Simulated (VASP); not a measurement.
Run report: TiO₂, geometry relaxation (part 2 of 3)

The same run, continued: TiO₂ (P4₂/mnm, 6 atoms in the cell); Kohn-Sham DFT of a periodic cell, PBE, VASP PAW PBE potentials, recommended, no spin polarisation (VASP 6.6.1); cutoff 600 eV, 6×6×9 k-mesh, fermi-dirac of 0.05 eV. The structure derives from a Materials Project entry.

Geometry of the input (Å; fractional positions):
```
4.5998  0.0000  0.0000
0.0000  4.5998  0.0000
0.0000  0.0000  2.9592
Ti 0.0000  0.0000  0.5000
Ti 0.5000  0.5000  0.0000
O  0.3043  0.3043  0.5000
O  0.1957  0.8043  0.0000
O  0.8043  0.1957  0.0000
O  0.6957  0.6957  0.5000
```

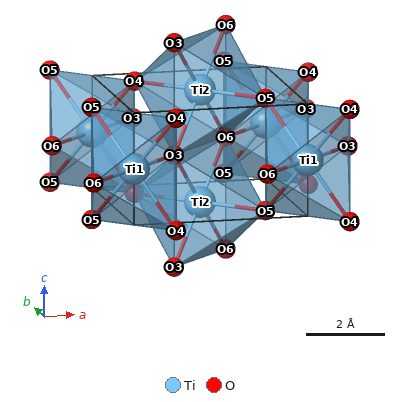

**Figure 1.** The geometry at step 2 of the log (polyhedral view of the cell of the calculation, seen slightly off an axis; polyhedra are completed across the faces of the cell; atoms are numbered from 1 in the order of the input).

**Parts of OUTCAR, continued**
```
 -----------------------------------------------------------------------------------
    total drift:                                0.000000      0.000000     -0.000000

  FREE ENERGIE OF THE ION-ELECTRON SYSTEM (eV)
  ---------------------------------------------------
  free  energy   TOTEN  =       -53.6609784549 eV

  energy  without entropy=      -53.6609784543  energy(sigma->0) =      -53.66097845

--------------------------------------- Ionic step        2  -------------------------------------------

 number of electron      47.9999988 magnetization

------------------------ aborting loop because EDIFF is reached ----------------------------------------

  FORCE on cell =-STRESS in cart. coord.  units (eV):
  Direction    XX          YY          ZZ          XY          YZ          ZX
  --------------------------------------------------------------------------------------
  -------------------------------------------------------------------------------------
  Total       -1.7163760     -1.7163760     -2.7560585      0.0000000      0.0000000      0.0000000
  in kB      -42.0385861    -42.0385861    -67.5031594      0.0000000      0.0000000      0.0000000
  external PRESSURE =     -50.5267772 kB  Pullay stress =       0.0000000 kB

 VOLUME and BASIS-vectors are now :
 -----------------------------------------------------------------------------
  energy-cutoff  :      600.00
  volume of cell :       65.41
      direct lattice vectors                 reciprocal lattice vectors
     4.670021092 -0.000000000  0.000000000     0.214131795 -0.000000000  0.000000000
     0.000000000  4.670021092  0.000000000     0.000000000  0.214131795  0.000000000
     0.000000000  0.000000000  2.999419659     0.000000000  0.000000000  0.333397828

 POSITION                                       TOTAL-FORCE (eV/Angst)
 -----------------------------------------------------------------------------------
      4.67002      4.67002      1.49971        -0.000000     -0.000000      0.000000
      2.33501      2.33501      2.99942        -0.000000     -0.000000      0.000000
      1.42050      1.42050      1.49971         0.137233      0.137233     -0.000000
      0.91451      3.75551      2.99942        -0.137233      0.137233     -0.000000
      3.75551      0.91451      2.99942         0.137233     -0.137233      0.000000
      3.24952      3.24952      1.49971        -0.137233     -0.137233      0.000000
 -----------------------------------------------------------------------------------
    total drift:                                0.000000      0.000000     -0.000000

  FREE ENERGIE OF THE ION-ELECTRON SYSTEM (eV)
  ---------------------------------------------------
  free  energy   TOTEN  =       -53.6543712004 eV

  energy  without entropy=      -53.6543711987  energy(sigma->0) =      -53.65437120

--------------------------------------- Ionic step        3  -------------------------------------------

 number of electron      47.9999986 magnetization

------------------------ aborting loop because EDIFF is reached ----------------------------------------

  FORCE on cell =-STRESS in cart. coord.  units (eV):
  Direction    XX          YY          ZZ          XY          YZ          ZX
  --------------------------------------------------------------------------------------
  -------------------------------------------------------------------------------------
  Total        0.1900839      0.1900839     -0.4108467      0.0000000      0.0000000      0.0000000
  in kB        4.7674180      4.7674180    -10.3042789      0.0000000      0.0000000      0.0000000
  external PRESSURE =      -0.2564810 kB  Pullay stress =       0.0000000 kB

 VOLUME and BASIS-vectors are now :
 -----------------------------------------------------------------------------
  energy-cutoff  :      600.00
  volume of cell :       63.88
      direct lattice vectors                 reciprocal lattice vectors
     4.631865989 -0.000000000  0.000000000     0.215895711 -0.000000000  0.000000000
     0.000000000  4.631865989  0.000000000     0.000000000  0.215895711  0.000000000
     0.000000000  0.000000000  2.977561787     0.000000000  0.000000000  0.335845256

 POSITION                                       TOTAL-FORCE (eV/Angst)
 -----------------------------------------------------------------------------------
      0.00000      0.00000      1.48878        -0.000000     -0.000000      0.000000
      2.31593      2.31593      0.00000        -0.000000     -0.000000      0.000000
      1.40926      1.40926      1.48878         0.057347      0.057347      0.000000
      0.90667      3.72519      0.00000        -0.057347      0.057347      0.000000
      3.72519      0.90667      0.00000         0.057347     -0.057347     -0.000000
      3.22261      3.22261      1.48878        -0.057347     -0.057347     -0.000000
 -----------------------------------------------------------------------------------
    total drift:                                0.000000      0.000000      0.000000

  FREE ENERGIE OF THE ION-ELECTRON SYSTEM (eV)
  ---------------------------------------------------
  free  energy   TOTEN  =       -53.6792323845 eV

  energy  without entropy=      -53.6792323835  energy(sigma->0) =      -53.67923238

--------------------------------------- Ionic step        4  -------------------------------------------

 number of electron      47.9999982 magnetization

------------------------ aborting loop because EDIFF is reached ----------------------------------------

  FORCE on cell =-STRESS in cart. coord.  units (eV):
  Direction    XX          YY          ZZ          XY          YZ          ZX
  --------------------------------------------------------------------------------------
  -------------------------------------------------------------------------------------
  Total        0.0708347      0.0708347     -0.1219322     -0.0000000      0.0000000      0.0000000
  in kB        1.7741355      1.7741355     -3.0539288     -0.0000000      0.0000000      0.0000000
  external PRESSURE =       0.1647808 kB  Pullay stress =       0.0000000 kB

 VOLUME and BASIS-vectors are now :
 -----------------------------------------------------------------------------
  energy-cutoff  :      600.00
  volume of cell :       63.97
      direct lattice vectors                 reciprocal lattice vectors
     4.640741861 -0.000000000  0.000000000     0.215482789 -0.000000000  0.000000000
     0.000000000  4.640741861  0.000000000     0.000000000  0.215482789  0.000000000
     0.000000000  0.000000000  2.970264320     0.000000000  0.000000000  0.336670374

 POSITION                                       TOTAL-FORCE (eV/Angst)
 -----------------------------------------------------------------------------------
      4.64074      4.64074      1.48513        -0.000000     -0.000000      0.000000
      2.32037      2.32037      0.00000        -0.000000     -0.000000      0.000000
      1.41441      1.41441      1.48513         0.015770      0.015770     -0.000000
      0.90596      3.73478      0.00000        -0.015770      0.015770      0.000000
      3.73478      0.90596      2.97026         0.015770     -0.015770      0.000000
      3.22633      3.22633      1.48513        -0.015770     -0.015770      0.000000
 -----------------------------------------------------------------------------------
    total drift:                                0.000000      0.000000     -0.000000

  FREE ENERGIE OF THE ION-ELECTRON SYSTEM (eV)
  ---------------------------------------------------
  free  energy   TOTEN  =       -53.6810920440 eV

  energy  without entropy=      -53.6810920432  energy(sigma->0) =      -53.68109204

--------------------------------------- Ionic step        5  -------------------------------------------

 number of electron      47.9999980 magnetization

 Free energy of the ion-electron system (eV)
  ---------------------------------------------------
  ext. energy  EPLUGINS =         0.00000000
  ---------------------------------------------------
  free energy    TOTEN  =       -53.68127541 eV

  energy without entropy =      -53.68127541  energy(sigma->0) =      -53.68127541

 E-fermi :   5.4483     XC(G=0): -11.2763     alpha+bet :-13.4568

 val. band max:        4.5632127478   @ k =   0.0000   0.0000   0.0000
 cond. band min:       6.3890729138   @ k =   0.0000   0.0000   0.0000
 fundamental gap:      1.8258601660
 Fermi energy:         5.4483274921

 k-point     1 :       0.0000    0.0000    0.0000
  band No.  band energies     occupation
      1     -52.4076      2.00000
      2     -52.3929      2.00000
      3     -28.6929      2.00000
      4     -28.6929      2.00000
      5     -28.5442      2.00000
      6     -28.5442      2.00000
      7     -28.5011      2.00000
      8     -28.4719      2.00000
      9     -13.5084      2.00000
     10     -12.3837      2.00000
     11     -11.7089      2.00000
     12     -11.7089      2.00000
     13      -1.0756      2.00000
     14      -0.6368      2.00000
     15      -0.1688      2.00000
     16       0.8579      2.00000
     17       0.8579      2.00000
     18       2.0542      2.00000
     19       2.0542      2.00000
     20       2.6690      2.00000
     21       3.8926      2.00000
     22       4.1301      2.00000
     23       4.1301      2.00000
     24       4.5632      2.00000
     25       6.3891      0.00000
     26       6.6720      0.00000
     27       6.9381      0.00000
     28       7.0160      0.00000

 k-point     2 :       0.1667    0.0000    0.0000
  band No.  band energies     occupation
      1     -52.4066      2.00000
      2     -52.3939      2.00000
      3     -28.6852      2.00000
      4     -28.6845      2.00000
      5     -28.5535      2.00000
      6     -28.5528      2.00000
      7     -28.4992      2.00000
      8     -28.4738      2.00000
      9     -13.4170      2.00000
     10     -12.3950      2.00000
     11     -11.7928      2.00000
     12     -11.7409      2.00000
     13      -0.9050      2.00000
     14      -0.5346      2.00000
     15       0.0027      2.00000
     16       0.8679      2.00000
     17       0.8750      2.00000
     18       1.8962      2.00000
     19       2.0118      2.00000
     20       2.6853      2.00000
     21       3.6473      2.00000
     22       3.7266      2.00000
     23       3.9185      2.00000
     24       4.4718      2.00000
     25       6.5348      0.00000
     26       6.8598      0.00000
     27       7.1174      0.00000
     28       7.1286      0.00000

 k-point     3 :       0.3333    0.0000    0.0000
  band No.  band energies     occupation
      1     -52.4039      2.00000
      2     -52.3965      2.00000
      3     -28.6649      2.00000
      4     -28.6632      2.00000
      5     -28.5765      2.00000
      6     -28.5747      2.00000
      7     -28.4938      2.00000
      8     -28.4792      2.00000
      9     -13.1637      2.00000
     10     -12.5093      2.00000
     11     -11.9210      2.00000
     12     -11.8223      2.00000
     13      -0.5313      2.00000
     14      -0.3123      2.00000
     15       0.5550      2.00000
     16       0.8919      2.00000
     17       0.9048      2.00000
     18       1.5926      2.00000
     19       1.8064      2.00000
     20       2.6186      2.00000
     21       2.7755      2.00000
     22       3.3614      2.00000
     23       3.7103      2.00000
     24       4.1831      2.00000
     25       6.8164      0.00000
     26       7.0644      0.00000
     27       7.3438      0.00000
     28       7.4107      0.00000

 k-point     4 :       0.5000    0.0000    0.0000
  band No.  band energies     occupation
      1     -52.4002      2.00000
      2     -52.4002      2.00000
      3     -28.6480      2.00000
      4     -28.6480      2.00000
      5     -28.5925      2.00000
      6     -28.5925      2.00000
      7     -28.4865      2.00000
      8     -28.4865      2.00000
      9     -12.8155      2.00000
     10     -12.8155      2.00000
     11     -11.9100      2.00000
     12     -11.9100      2.00000
     13      -0.2536      2.00000
     14      -0.2536      2.00000
     15       0.9118      2.00000
     16       0.9118      2.00000
     17       1.4352      2.00000
     18       1.4352      2.00000
     19       1.5873      2.00000
     20       1.5873      2.00000
     21       3.0046      2.00000
     22       3.0046      2.00000
     23       3.8519      2.00000
     24       3.8519      2.00000
     25       7.0324      0.00000
     26       7.0324      0.00000
     27       7.4983      0.00000
     28       7.4983      0.00000

 k-point     5 :       0.1667    0.1667    0.0000
  band No.  band energies     occupation
      1     -52.4057      2.00000
      2     -52.3947      2.00000
      3     -28.6955      2.00000
      4     -28.6621      2.00000
      5     -28.5771      2.00000
      6     -28.5426      2.00000
      7     -28.4974      2.00000
      8     -28.4755      2.00000
      9     -13.3395      2.00000
     10     -12.4190      2.00000
     11     -11.8711      2.00000
     12     -11.7396      2.00000
     13      -0.8962      2.00000
     14      -0.3468      2.00000
     15       0.1545      2.00000
     16       0.8418      2.00000
     17       0.9078      2.00000
     18       1.6841      2.00000
     19       2.1121      2.00000
     20       2.7139      2.00000
     21       3.3263      2.00000
     22       3.6353      2.00000
     23       3.7861      2.00000
     24       4.4050      2.00000
     25       6.4604      0.00000
     26       7.0130      0.00000
     27       7.0205      0.00000
     28       7.3069      0.00000

 [... the levels of 18 k-points are left out ...]

 k-point    24 :       0.5000    0.0000    0.2222
  band No.  band energies     occupation
      1     -52.3845      2.00000
      2     -52.3845      2.00000
      3     -28.6817      2.00000
      4     -28.6817      2.00000
      5     -28.6048      2.00000
      6     -28.6048      2.00000
      7     -28.5647      2.00000
      8     -28.5647      2.00000
      9     -12.5127      2.00000
     10     -12.5127      2.00000
     11     -12.0328      2.00000
     12     -12.0328      2.00000
     13       0.2384      2.00000
     14       0.2384      2.00000
     15       0.4990      2.00000
     16       0.4990      2.00000
     17       1.1507      2.00000
     18       1.1507      2.00000
     19       1.9239      2.00000
     20       1.9239      2.00000
     21       2.5790      2.00000
     22       2.5790      2.00000
     23       3.8015      2.00000
     24       3.8015      2.00000
     25       7.1340      0.00000
     26       7.1340      0.00000
     27       7.6517      0.00000
     28       7.6517      0.00000

 [... further k-points ...]

------------------------ aborting loop because EDIFF is reached ----------------------------------------

  FORCE on cell =-STRESS in cart. coord.  units (eV):
  Direction    XX          YY          ZZ          XY          YZ          ZX
  --------------------------------------------------------------------------------------
  -------------------------------------------------------------------------------------
  Total        0.0101139      0.0101139      0.0194796      0.0000000      0.0000000      0.0000000
  in kB        0.2531543      0.2531543      0.4875838      0.0000000      0.0000000      0.0000000
  external PRESSURE =       0.3312975 kB  Pullay stress =       0.0000000 kB

 VOLUME and BASIS-vectors are now :
 -----------------------------------------------------------------------------
  energy-cutoff  :      600.00
  volume of cell :       64.01
      direct lattice vectors                 reciprocal lattice vectors
     4.644814739 -0.000000000  0.000000000     0.215293840 -0.000000000  0.000000000
     0.000000000  4.644814739  0.000000000     0.000000000  0.215293840  0.000000000
     0.000000000  0.000000000  2.966915727     0.000000000  0.000000000  0.337050355

 POSITION                                       TOTAL-FORCE (eV/Angst)
 -----------------------------------------------------------------------------------
      0.00000      0.00000      1.48346         0.000000      0.000000     -0.000000
      2.32241      2.32241      0.00000         0.000000      0.000000     -0.000000
      1.41677      1.41677      1.48346        -0.003491     -0.003491      0.000000
      0.90564      3.73918      0.00000         0.003491     -0.003491     -0.000000
      3.73918      0.90564      0.00000        -0.003491      0.003491     -0.000000
      3.22805      3.22805      1.48346         0.003491      0.003491     -0.000000
 -----------------------------------------------------------------------------------
    total drift:                               -0.000000     -0.000000     -0.000000

  FREE ENERGIE OF THE ION-ELECTRON SYSTEM (eV)
  ---------------------------------------------------
  free  energy   TOTEN  =       -53.6812754084 eV

  energy  without entropy=      -53.6812754077  energy(sigma->0) =      -53.68127541

 reached required accuracy - stopping structural energy minimisation
```

**CONTCAR**
```
TiO2
   1.00000000000000
     4.6448147386891225   -0.0000000000000000    0.0000000000000000
     0.0000000000000000    4.6448147386891225    0.0000000000000000
     0.0000000000000000    0.0000000000000000    2.9669157265185997
  Ti              O
     2     4
Direct
     0.0000000000000000    0.0000000000000000    0.5000000000000000
     0.5000000000000000    0.5000000000000000    0.0000000000000000
     0.3050217576651464    0.3050217576651464    0.5000000000000000
     0.1949782423348535    0.8050217576651466    0.0000000000000000
     0.8050217576651466    0.1949782423348535    0.0000000000000000
     0.6949782423348534    0.6949782423348534    0.5000000000000000

  0.00000000E+00  0.00000000E+00  0.00000000E+00
  0.00000000E+00  0.00000000E+00  0.00000000E+00
  0.00000000E+00  0.00000000E+00  0.00000000E+00
  0.00000000E+00  0.00000000E+00  0.00000000E+00
  0.00000000E+00  0.00000000E+00  0.00000000E+00
  0.00000000E+00  0.00000000E+00  0.00000000E+00
```

**Trajectory as extended XYZ (Å, eV, eV/Å), 5 frames, from step=0 to step=4**
```
6
Lattice="4.5998 0.0000 0.0000 0.0000 4.5998 0.0000 0.0000 0.0000 2.9592" Properties=species:S:1:pos:R:3:forces:R:3 step=0 energy=-53.66098
Ti    0.0000    0.0000    1.4796    0.0000   0.0000   0.0000
Ti    2.2999    2.2999    0.0000    0.0000   0.0000   0.0000
O     1.3998    1.3998    1.4796   -0.0140  -0.0140   0.0000
O     0.9001    3.6997    0.0000    0.0140  -0.0140   0.0000
O     3.6997    0.9001    0.0000   -0.0140   0.0140   0.0000
O     3.2000    3.2000    1.4796    0.0140   0.0140   0.0000
6
Lattice="4.6700 -0.0000 0.0000 0.0000 4.6700 0.0000 0.0000 0.0000 2.9994" Properties=species:S:1:pos:R:3:forces:R:3 step=1 energy=-53.65437
Ti    4.6700    4.6700    1.4997    0.0000   0.0000   0.0000
Ti    2.3350    2.3350    2.9994    0.0000   0.0000   0.0000
O     1.4205    1.4205    1.4997    0.1372   0.1372   0.0000
O     0.9145    3.7555    2.9994   -0.1372   0.1372   0.0000
O     3.7555    0.9145    2.9994    0.1372  -0.1372   0.0000
O     3.2495    3.2495    1.4997   -0.1372  -0.1372   0.0000
6
Lattice="4.6319 -0.0000 0.0000 0.0000 4.6319 0.0000 0.0000 0.0000 2.9776" Properties=species:S:1:pos:R:3:forces:R:3 step=2 energy=-53.67923
Ti    0.0000    0.0000    1.4888    0.0000   0.0000   0.0000
Ti    2.3159    2.3159    0.0000    0.0000   0.0000   0.0000
O     1.4093    1.4093    1.4888    0.0573   0.0573   0.0000
O     0.9067    3.7252    0.0000   -0.0573   0.0573   0.0000
O     3.7252    0.9067    0.0000    0.0573  -0.0573   0.0000
O     3.2226    3.2226    1.4888   -0.0573  -0.0573   0.0000
6
Lattice="4.6407 -0.0000 0.0000 0.0000 4.6407 0.0000 0.0000 0.0000 2.9703" Properties=species:S:1:pos:R:3:forces:R:3 step=3 energy=-53.68109
Ti    4.6407    4.6407    1.4851    0.0000   0.0000   0.0000
Ti    2.3204    2.3204    0.0000    0.0000   0.0000   0.0000
O     1.4144    1.4144    1.4851    0.0158   0.0158   0.0000
O     0.9060    3.7348    0.0000   -0.0158   0.0158   0.0000
O     3.7348    0.9060    2.9703    0.0158  -0.0158   0.0000
O     3.2263    3.2263    1.4851   -0.0158  -0.0158   0.0000
6
Lattice="4.6448 -0.0000 0.0000 0.0000 4.6448 0.0000 0.0000 0.0000 2.9669" Properties=species:S:1:pos:R:3:forces:R:3 step=4 energy=-53.68128
Ti    0.0000    0.0000    1.4835    0.0000   0.0000   0.0000
Ti    2.3224    2.3224    0.0000    0.0000   0.0000   0.0000
O     1.4168    1.4168    1.4835   -0.0035  -0.0035   0.0000
O     0.9056    3.7392    0.0000    0.0035  -0.0035   0.0000
O     3.7392    0.9056    0.0000   -0.0035   0.0035   0.0000
O     3.2280    3.2280    1.4835    0.0035   0.0035   0.0000
```

Launch command: `mpirun -np 1 vasp_std > vasp.out`.
